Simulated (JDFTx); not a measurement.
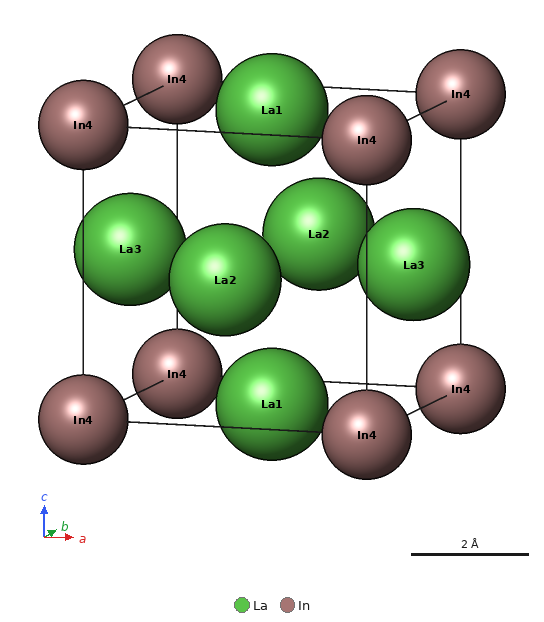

Figure 1. The starting structure (spheres-only view of the cell of the calculation, seen slightly off an axis; atoms are numbered from 1 in the order of the input). An atom can appear more than once, as a periodic image.

# Run report: La3In, geometry relaxation (part 1 of 2)

The run: geometry relaxation of La3In (4 atoms in the cell). Method and program: Kohn-Sham DFT of a periodic cell, SCAN, SG15-PBE-1.2, no spin polarisation (JDFTx 1.7.0 (patched build)).

The structure derives from an entry of the Crystallography Open Database.

Log
```
*************** JDFTx 1.7.0 (patched build) ***************

Input parsed successfully to the following command list (including defaults):
[... the input with its defaults ...]

---------- Setting up symmetries ----------

Found 48 point-group symmetries of the bravais lattice
Found 48 space-group symmetries with basis
Applied RMS atom displacement 0 bohrs to make symmetries exact.

---------- Initializing the Grid ----------
R =
[       9.6565            0            0  ]
[            0       9.6565            0  ]
[            0            0       9.6565  ]
unit cell volume = 900.449
G =
[   0.650669          0          0  ]
[          0   0.650669          0  ]
[          0          0   0.650669  ]
Minimum fftbox size, Smin = [  80  80  80  ]
Chosen fftbox size, S = [  80  80  80  ]

---------- Initializing tighter grid for wavefunction operations ----------
R =
[       9.6565            0            0  ]
[            0       9.6565            0  ]
[            0            0       9.6565  ]
unit cell volume = 900.449
G =
[   0.650669          0          0  ]
[          0   0.650669          0  ]
[          0          0   0.650669  ]
Minimum fftbox size, Smin = [  56  56  56  ]
Chosen fftbox size, S = [  56  56  56  ]

---------- Exchange Correlation functional ----------
Initialized LibXC exchange functional 'SCAN exchange of Sun, Ruzsinszky, and Perdew'
Initialized LibXC correlation functional 'SCAN correlation of Sun, Ruzsinszky, and Perdew'

---------- Setting up pseudopotentials ----------
Width of ionic core gaussian charges (only for fluid interactions / plotting) set to 0

Reading pseudopotential file 'pseudo/La.upf':
  'La' pseudopotential, 'PBE' functional
  Generated using ONCVPSP code by D. R. Hamann
  11 valence electrons, 0 orbitals, 8 projectors, 602 radial grid points, with lMax = 3
  Core radius for overlap checks: 2.50 bohrs.

Reading pseudopotential file 'pseudo/In.upf':
  'In' pseudopotential, 'PBE' functional
  Generated using ONCVPSP code by D. R. Hamann
  13 valence electrons, 0 orbitals, 6 projectors, 602 radial grid points, with lMax = 2
  Core radius for overlap checks: 2.64 bohrs.

Initialized 2 species with 4 total atoms.

Folded 1 k-points by 1x1x1 to 1 k-points.

---------- Setting up k-points, bands, fillings ----------
No reducable k-points.
Computing the number of bands and number of electrons
Calculating initial fillings.
nElectrons:  46.000000   nBands: 31   nStates: 1

----- Setting up reduced wavefunction bases (one per k-point) -----
average nbasis = 10827.000 , ideal nbasis = 10880.361

---------- Setting up ewald sum ----------
Optimum gaussian width for ewald sums = 3.057641 bohr.
Real space sum over 1331 unit cells with max indices [  5  5  5  ]
Reciprocal space sum over 2197 terms with max indices [  6  6  6  ]

---------- Allocating electronic variables ----------
Initializing wave functions:  (No orbitals for LCAO)  bandwidth-limited random numbers

--------- Lattice Minimization ---------

Setting the auxilliary hamiltonian equal to the subspace hamiltonian.

-------- Electronic minimization -----------
Will mix electronic and kinetic density at each iteration.
	FillingsUpdate:  mu: +0.770704956  nElectrons: 46.000000
	FillingsUpdate:  mu: +0.299100497  nElectrons: 46.000000
SCF: Cycle:  0   F: -131.659154006589574   dF: -2.554e+01   |Residual|: 5.383e+00   |deigs|: 1.038e+00
	FillingsUpdate:  mu: +0.313426207  nElectrons: 46.000000
SCF: Cycle:  1   F: -132.539986671267542   dF: -8.808e-01   |Residual|: 9.815e+00   |deigs|: 2.234e-01
	FillingsUpdate:  mu: +0.295484365  nElectrons: 46.000000
SCF: Cycle:  2   F: -125.232380934298121   dF: +7.308e+00   |Residual|: 1.468e+01   |deigs|: 3.125e-01
	FillingsUpdate:  mu: +0.549361558  nElectrons: 46.000000
SCF: Cycle:  3   F: -115.166653084566107   dF: +1.007e+01   |Residual|: 7.103e+00   |deigs|: 9.181e-01
	FillingsUpdate:  mu: +0.384444131  nElectrons: 46.000000
SCF: Cycle:  4   F: -146.105124466183270   dF: -3.094e+01   |Residual|: 1.982e+00   |deigs|: 1.350e-01
	FillingsUpdate:  mu: +0.376157033  nElectrons: 46.000000
SCF: Cycle:  5   F: -147.336290966585949   dF: -1.231e+00   |Residual|: 1.904e+00   |deigs|: 2.963e-02
	FillingsUpdate:  mu: +0.374977696  nElectrons: 46.000000
SCF: Cycle:  6   F: -147.429724016803391   dF: -9.343e-02   |Residual|: 1.859e+00   |deigs|: 4.118e-03
	FillingsUpdate:  mu: +0.374939710  nElectrons: 46.000000
SCF: Cycle:  7   F: -147.204775339401237   dF: +2.249e-01   |Residual|: 1.819e+00   |deigs|: 4.671e-02
	FillingsUpdate:  mu: +0.406666940  nElectrons: 46.000000
SCF: Cycle:  8   F: -146.830425005576586   dF: +3.744e-01   |Residual|: 4.036e+00   |deigs|: 3.808e-02
	FillingsUpdate:  mu: +0.399228514  nElectrons: 46.000000
SCF: Cycle:  9   F: -145.472223726713025   dF: +1.358e+00   |Residual|: 1.609e+00   |deigs|: 2.033e-01
	FillingsUpdate:  mu: +0.391849671  nElectrons: 46.000000
SCF: Cycle: 10   F: -145.451969348144075   dF: +2.025e-02   |Residual|: 2.252e+00   |deigs|: 7.871e-03
	FillingsUpdate:  mu: +0.389412228  nElectrons: 46.000000
SCF: Cycle: 11   F: -146.030689286927498   dF: -5.787e-01   |Residual|: 2.252e+00   |deigs|: 1.841e-02
	FillingsUpdate:  mu: +0.397734523  nElectrons: 46.000000
SCF: Cycle: 12   F: -147.302332955795265   dF: -1.272e+00   |Residual|: 2.119e+00   |deigs|: 4.912e-02
	FillingsUpdate:  mu: +0.402692253  nElectrons: 46.000000
SCF: Cycle: 13   F: -147.855721846085942   dF: -5.534e-01   |Residual|: 1.480e+00   |deigs|: 3.076e-02
	FillingsUpdate:  mu: +0.404612802  nElectrons: 46.000000
SCF: Cycle: 14   F: -147.846810942384451   dF: +8.911e-03   |Residual|: 1.389e+00   |deigs|: 6.801e-03
	FillingsUpdate:  mu: +0.407095757  nElectrons: 46.000000
SCF: Cycle: 15   F: -147.898195897987364   dF: -5.138e-02   |Residual|: 2.417e-01   |deigs|: 4.436e-02
	FillingsUpdate:  mu: +0.412354377  nElectrons: 46.000000
SCF: Cycle: 16   F: -147.907705822423878   dF: -9.510e-03   |Residual|: 1.435e-01   |deigs|: 8.275e-03
	FillingsUpdate:  mu: +0.411331658  nElectrons: 46.000000
SCF: Cycle: 17   F: -147.910074085612791   dF: -2.368e-03   |Residual|: 5.562e-02   |deigs|: 6.310e-03
	FillingsUpdate:  mu: +0.411963735  nElectrons: 46.000000
SCF: Cycle: 18   F: -147.912825538416371   dF: -2.751e-03   |Residual|: 4.077e-02   |deigs|: 6.618e-03
	FillingsUpdate:  mu: +0.412138767  nElectrons: 46.000000
SCF: Cycle: 19   F: -147.913168043768280   dF: -3.425e-04   |Residual|: 2.038e-02   |deigs|: 8.673e-04
	FillingsUpdate:  mu: +0.411724285  nElectrons: 46.000000
SCF: Cycle: 20   F: -147.913095118187158   dF: +7.293e-05   |Residual|: 8.572e-03   |deigs|: 7.662e-04
	FillingsUpdate:  mu: +0.411795229  nElectrons: 46.000000
SCF: Cycle: 21   F: -147.913351646459887   dF: -2.565e-04   |Residual|: 2.903e-03   |deigs|: 3.429e-04
	FillingsUpdate:  mu: +0.411779725  nElectrons: 46.000000
SCF: Cycle: 22   F: -147.913368025011323   dF: -1.638e-05   |Residual|: 2.142e-03   |deigs|: 6.334e-05
	FillingsUpdate:  mu: +0.411770043  nElectrons: 46.000000
SCF: Cycle: 23   F: -147.913372714973121   dF: -4.690e-06   |Residual|: 1.450e-03   |deigs|: 1.102e-04
	FillingsUpdate:  mu: +0.411735992  nElectrons: 46.000000
SCF: Cycle: 24   F: -147.913372070807327   dF: +6.442e-07   |Residual|: 5.973e-04   |deigs|: 3.974e-05
	FillingsUpdate:  mu: +0.411733498  nElectrons: 46.000000
SCF: Cycle: 25   F: -147.913374629496758   dF: -2.559e-06   |Residual|: 1.744e-04   |deigs|: 4.518e-05
	FillingsUpdate:  mu: +0.411727758  nElectrons: 46.000000
SCF: Cycle: 26   F: -147.913375000244372   dF: -3.707e-07   |Residual|: 1.410e-04   |deigs|: 6.359e-06
	FillingsUpdate:  mu: +0.411728241  nElectrons: 46.000000
SCF: Cycle: 27   F: -147.913375399440895   dF: -3.992e-07   |Residual|: 6.220e-05   |deigs|: 3.297e-06
	FillingsUpdate:  mu: +0.411726727  nElectrons: 46.000000
SCF: Cycle: 28   F: -147.913375690192595   dF: -2.908e-07   |Residual|: 6.091e-05   |deigs|: 1.791e-06
	FillingsUpdate:  mu: +0.411726618  nElectrons: 46.000000
SCF: Cycle: 29   F: -147.913375911681101   dF: -2.215e-07   |Residual|: 4.685e-05   |deigs|: 3.764e-06
	FillingsUpdate:  mu: +0.411726300  nElectrons: 46.000000
SCF: Cycle: 30   F: -147.913376074430971   dF: -1.627e-07   |Residual|: 4.495e-05   |deigs|: 1.574e-06
	FillingsUpdate:  mu: +0.411726189  nElectrons: 46.000000
SCF: Cycle: 31   F: -147.913376199015318   dF: -1.246e-07   |Residual|: 4.679e-05   |deigs|: 9.068e-07
	FillingsUpdate:  mu: +0.411726155  nElectrons: 46.000000
SCF: Cycle: 32   F: -147.913376293710854   dF: -9.470e-08   |Residual|: 8.742e-05   |deigs|: 1.249e-06
	FillingsUpdate:  mu: +0.411725865  nElectrons: 46.000000
SCF: Cycle: 33   F: -147.913376371095723   dF: -7.738e-08   |Residual|: 3.421e-05   |deigs|: 3.499e-06
	FillingsUpdate:  mu: +0.411725786  nElectrons: 46.000000
SCF: Cycle: 34   F: -147.913376427109057   dF: -5.601e-08   |Residual|: 4.273e-05   |deigs|: 7.452e-07
	FillingsUpdate:  mu: +0.411725750  nElectrons: 46.000000
SCF: Cycle: 35   F: -147.913376482803471   dF: -5.569e-08   |Residual|: 4.563e-05   |deigs|: 4.701e-07
	FillingsUpdate:  mu: +0.411725694  nElectrons: 46.000000
SCF: Cycle: 36   F: -147.913376512845844   dF: -3.004e-08   |Residual|: 4.435e-05   |deigs|: 5.581e-07
	FillingsUpdate:  mu: +0.411725668  nElectrons: 46.000000
SCF: Cycle: 37   F: -147.913376554870638   dF: -4.202e-08   |Residual|: 5.008e-05   |deigs|: 4.357e-07
	FillingsUpdate:  mu: +0.411725792  nElectrons: 46.000000
SCF: Cycle: 38   F: -147.913376573647582   dF: -1.878e-08   |Residual|: 6.064e-05   |deigs|: 4.975e-07
	FillingsUpdate:  mu: +0.411725671  nElectrons: 46.000000
SCF: Cycle: 39   F: -147.913376597536512   dF: -2.389e-08   |Residual|: 6.225e-05   |deigs|: 5.117e-07
	FillingsUpdate:  mu: +0.411725618  nElectrons: 46.000000
SCF: Cycle: 40   F: -147.913376609074248   dF: -1.154e-08   |Residual|: 6.589e-05   |deigs|: 2.096e-07
	FillingsUpdate:  mu: +0.411725315  nElectrons: 46.000000
SCF: Cycle: 41   F: -147.913376624407590   dF: -1.533e-08   |Residual|: 6.465e-05   |deigs|: 8.789e-07
	FillingsUpdate:  mu: +0.411725000  nElectrons: 46.000000
SCF: Cycle: 42   F: -147.913376631414224   dF: -7.007e-09   |Residual|: 5.333e-05   |deigs|: 8.344e-07
	FillingsUpdate:  mu: +0.411725072  nElectrons: 46.000000
SCF: Cycle: 43   F: -147.913376641017834   dF: -9.604e-09   |Residual|: 5.395e-05   |deigs|: 5.667e-07
	FillingsUpdate:  mu: +0.411725486  nElectrons: 46.000000
SCF: Cycle: 44   F: -147.913376644885886   dF: -3.868e-09   |Residual|: 8.833e-05   |deigs|: 1.395e-06
	FillingsUpdate:  mu: +0.411725645  nElectrons: 46.000000
SCF: Cycle: 45   F: -147.913376650609877   dF: -5.724e-09   |Residual|: 1.079e-04   |deigs|: 5.796e-07
	FillingsUpdate:  mu: +0.411725778  nElectrons: 46.000000
SCF: Cycle: 46   F: -147.913376653903555   dF: -3.294e-09   |Residual|: 5.504e-05   |deigs|: 4.868e-07
	FillingsUpdate:  mu: +0.411725924  nElectrons: 46.000000
SCF: Cycle: 47   F: -147.913376657284772   dF: -3.381e-09   |Residual|: 3.273e-05   |deigs|: 4.420e-07
	FillingsUpdate:  mu: +0.411726173  nElectrons: 46.000000
SCF: Cycle: 48   F: -147.913376659245444   dF: -1.961e-09   |Residual|: 2.515e-05   |deigs|: 3.973e-07
	FillingsUpdate:  mu: +0.411725925  nElectrons: 46.000000
SCF: Cycle: 49   F: -147.913376661469812   dF: -2.224e-09   |Residual|: 2.895e-05   |deigs|: 3.401e-07
	FillingsUpdate:  mu: +0.411725983  nElectrons: 46.000000
SCF: Cycle: 50   F: -147.913376662615264   dF: -1.145e-09   |Residual|: 1.953e-05   |deigs|: 3.890e-07
	FillingsUpdate:  mu: +0.411726041  nElectrons: 46.000000
SCF: Cycle: 51   F: -147.913376664008268   dF: -1.393e-09   |Residual|: 4.105e-06   |deigs|: 7.443e-07
	FillingsUpdate:  mu: +0.411726008  nElectrons: 46.000000
SCF: Cycle: 52   F: -147.913376664672484   dF: -6.642e-10   |Residual|: 3.811e-06   |deigs|: 1.521e-07
	FillingsUpdate:  mu: +0.411726008  nElectrons: 46.000000
SCF: Cycle: 53   F: -147.913376665590562   dF: -9.181e-10   |Residual|: 3.226e-06   |deigs|: 7.694e-08
SCF: Converged (|Delta E|<1.000000e-09 for 2 iters).

Setting wave functions to eigenvectors of Hamiltonian
# Lattice vectors:
R =
[       9.6565            0            0  ]
[            0       9.6565            0  ]
[            0            0       9.6565  ]
unit cell volume = 900.449

# Strain tensor in Cartesian coordinates:
[            0            0            0  ]
[            0            0            0  ]
[            0            0            0  ]

# Stress tensor in Cartesian coordinates [Eh/a0^3]:
[  0.000406759            0            0  ]
[            0  0.000406759            0  ]
[            0            0  0.000406759  ]

# Ionic positions in lattice coordinates:
ion La   0.500000000000000   0.500000000000000   0.000000000000000 1
ion La   0.500000000000000   0.000000000000000   0.500000000000000 1
ion La   0.000000000000000   0.500000000000000   0.500000000000000 1
ion In   0.000000000000000   0.000000000000000   0.000000000000000 1

# Forces in Cartesian coordinates:
force La  -0.000000000000000  -0.000000000000000  -0.000000000000000 1
force La   0.000000000000000  -0.000000000000000   0.000000000000000 1
force La   0.000000000000000  -0.000000000000000  -0.000000000000000 1
force In   0.000000000000000  -0.000000000000000  -0.000000000000000 1

# Energy components:
   Eewald =     -125.9336322638929033
       EH =       22.8382998926858818
     Eloc =      -77.5212518595428719
      Enl =       -3.2790661946269797
      Exc =      -19.6387905529507094
       KE =       55.6309631867292538
-------------------------------------
     Etot =     -147.9034777915983057
       TS =        0.0098988739922527
-------------------------------------
        F =     -147.9133766655905617

LatticeMinimize: Iter:   0  F: -147.913376665590562  |grad|_K:  6.570e-02

-------- Electronic minimization -----------
Will mix electronic and kinetic density at each iteration.
	FillingsUpdate:  mu: +0.411726008  nElectrons: 46.000000
	FillingsUpdate:  mu: +0.417995844  nElectrons: 46.000000
SCF: Cycle:  0   F: -147.916219364364764   dF: -2.057e-03   |Residual|: 1.568e-01   |deigs|: 1.065e-04
	FillingsUpdate:  mu: +0.417794073  nElectrons: 46.000000
SCF: Cycle:  1   F: -147.917450333071315   dF: -1.231e-03   |Residual|: 7.432e-02   |deigs|: 4.740e-03
	FillingsUpdate:  mu: +0.417350290  nElectrons: 46.000000
[... 15 further cycles ...]
SCF: Cycle: 17   F: -147.917680823753443   dF: -9.832e-10   |Residual|: 1.487e-05   |deigs|: 4.177e-07
	FillingsUpdate:  mu: +0.417086162  nElectrons: 46.000000
SCF: Cycle: 18   F: -147.917680824491356   dF: -7.379e-10   |Residual|: 1.188e-05   |deigs|: 3.096e-07
SCF: Converged (|Delta E|<1.000000e-09 for 2 iters).

Setting wave functions to eigenvectors of Hamiltonian
LatticeMinimize: 	Wolfe criterion not satisfied: alpha: 1  (E-E0)/|gdotd0|: -0.997273  gdotd/gdotd0: 0.99051 (taking cubic step)

-------- Electronic minimization -----------
Will mix electronic and kinetic density at each iteration.
	FillingsUpdate:  mu: +0.417086162  nElectrons: 46.000000
	FillingsUpdate:  mu: +0.429653021  nElectrons: 46.000000
SCF: Cycle:  0   F: -147.921480472714848   dF: -9.488e-03   |Residual|: 3.162e-01   |deigs|: 4.282e-04
	FillingsUpdate:  mu: +0.429215208  nElectrons: 46.000000
SCF: Cycle:  1   F: -147.925092945445243   dF: -3.612e-03   |Residual|: 1.504e-01   |deigs|: 8.760e-03
	FillingsUpdate:  mu: +0.428595617  nElectrons: 46.000000
[... 16 further cycles ...]
SCF: Cycle: 18   F: -147.926180141367865   dF: -9.628e-10   |Residual|: 3.147e-05   |deigs|: 1.307e-07
	FillingsUpdate:  mu: +0.427957039  nElectrons: 46.000000
SCF: Cycle: 19   F: -147.926180141974299   dF: -6.064e-10   |Residual|: 5.776e-05   |deigs|: 1.876e-07
SCF: Converged (|Delta E|<1.000000e-09 for 2 iters).

Setting wave functions to eigenvectors of Hamiltonian
LatticeMinimize: 	Wolfe criterion not satisfied: alpha: 3  (E-E0)/|gdotd0|: -2.96656  gdotd/gdotd0: 0.970639 (taking cubic step)

-------- Electronic minimization -----------
Will mix electronic and kinetic density at each iteration.
	FillingsUpdate:  mu: +0.427957039  nElectrons: 46.000000
	FillingsUpdate:  mu: +0.453324705  nElectrons: 46.000000
SCF: Cycle:  0   F: -147.927814815140437   dF: -4.279e-02   |Residual|: 6.436e-01   |deigs|: 1.729e-03
	FillingsUpdate:  mu: +0.452003074  nElectrons: 46.000000
SCF: Cycle:  1   F: -147.938697823022210   dF: -1.088e-02   |Residual|: 3.069e-01   |deigs|: 1.575e-02
	FillingsUpdate:  mu: +0.451071990  nElectrons: 46.000000
[... 20 further cycles ...]
SCF: Cycle: 22   F: -147.942661437841252   dF: -5.229e-10   |Residual|: 9.010e-06   |deigs|: 4.022e-07
	FillingsUpdate:  mu: +0.450230234  nElectrons: 46.000000
SCF: Cycle: 23   F: -147.942661438267208   dF: -4.260e-10   |Residual|: 3.444e-06   |deigs|: 6.147e-07
SCF: Converged (|Delta E|<1.000000e-09 for 2 iters).

Setting wave functions to eigenvectors of Hamiltonian
LatticeMinimize: 	Wolfe criterion not satisfied: alpha: 7  (E-E0)/|gdotd0|: -6.78527  gdotd/gdotd0: 0.919954 (taking cubic step)

-------- Electronic minimization -----------
Will mix electronic and kinetic density at each iteration.
	FillingsUpdate:  mu: +0.450230234  nElectrons: 46.000000
	FillingsUpdate:  mu: +0.502886565  nElectrons: 46.000000
SCF: Cycle:  0   F: -147.914854278009301   dF: -1.800e-01   |Residual|: 1.335e+00   |deigs|: 6.931e-03
	FillingsUpdate:  mu: +0.499328809  nElectrons: 46.000000
SCF: Cycle:  1   F: -147.958195515307438   dF: -4.334e-02   |Residual|: 6.319e-01   |deigs|: 2.842e-02
	FillingsUpdate:  mu: +0.496508504  nElectrons: 46.000000
[... 27 further cycles ...]
SCF: Cycle: 29   F: -147.971162983812633   dF: -1.328e-10   |Residual|: 5.748e-05   |deigs|: 2.777e-07
	FillingsUpdate:  mu: +0.495785367  nElectrons: 46.000000
SCF: Cycle: 30   F: -147.971162983997345   dF: -1.847e-10   |Residual|: 4.334e-05   |deigs|: 5.160e-07
SCF: Converged (|Delta E|<1.000000e-09 for 2 iters).

Setting wave functions to eigenvectors of Hamiltonian
# Lattice vectors:
R =
[      9.09792            0            0  ]
[            0      9.09792            0  ]
[            0            0      9.09792  ]
unit cell volume = 753.054

# Strain tensor in Cartesian coordinates:
[   -0.0578453            0            0  ]
[            0   -0.0578453            0  ]
[            0            0   -0.0578453  ]

# Stress tensor in Cartesian coordinates [Eh/a0^3]:
[  0.000323446            0            0  ]
[            0  0.000323446            0  ]
[            0            0  0.000323446  ]

# Ionic positions in lattice coordinates:
ion La   0.500000000000000   0.500000000000000  -0.000000000000000 1
ion La   0.500000000000000   0.000000000000000   0.500000000000000 1
ion La  -0.000000000000000   0.500000000000000   0.500000000000000 1
ion In   0.000000000000000   0.000000000000000  -0.000000000000000 1

# Forces in Cartesian coordinates:
force La  -0.000000000000000   0.000000000000000  -0.000000000000000 1
force La   0.000000000000000   0.000000000000000  -0.000000000000000 1
force La   0.000000000000000   0.000000000000000  -0.000000000000000 1
force In  -0.000000000000000  -0.000000000000000   0.000000000000000 1

# Energy components:
   Eewald =     -133.6655560246398977
       EH =       19.5839856926346769
     Eloc =      -66.7705531753113348
      Enl =       -3.3797284327080046
      Exc =      -19.8902548917321873
       KE =       56.1579637532670404
```

Command: `jdftx -c 1 -i La3In.in -o La3In.out`.
